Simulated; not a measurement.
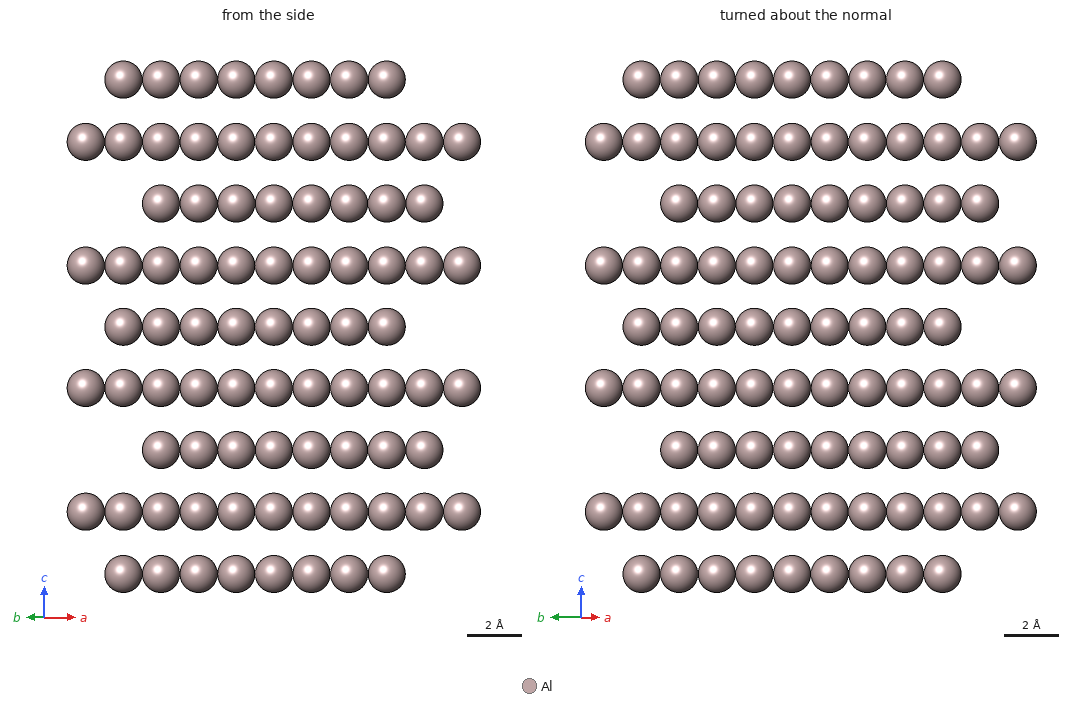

A spheres-only picture of a periodic slab, seen from the side and turned about the normal. The surface normal points up in side views; the vacuum is left out. 3×4 cells are drawn in the plane, with atoms at the edges repeated.

The cell holds 9 Al. The slab was cut from bulk Al (P6_3/mmc).

### Give the thickness from the bottom atom to the top atom.

About 19 Å from the lowest to the highest atom.

### How are the atomic planes stacked?

Nine planes: Al / Al / Al / Al / Al / Al / Al / Al / Al.

### Index the surface.

(0 0 1).

Method used: unnamed code, DFT r2SCAN, scalar-relativistic, plane waves, PAW. It ran with a basis cut at 500 eV, k-mesh 12×12×1, Gaussian smearing of 0.1 eV, no spin polarisation.

### How large is the work function at the top and at the bottom?

4.11 eV on both faces.

It goes back to a structure based on an entry of the Materials Project, from which, or from its relaxed cell, a slab was cut. The atoms were relaxed in a fixed cell with DFT r2SCAN, scalar-relativistic, plane waves, PAW.

Time and hardware: the r2SCAN relaxation behind this (9 atoms in its input) needed 2.7 min of wall time on one thread of Intel Xeon at 2.5 GHz (Skylake/Cascade Lake), with a peak memory of 1 GiB. The host was shared with other jobs. The program was a development build.
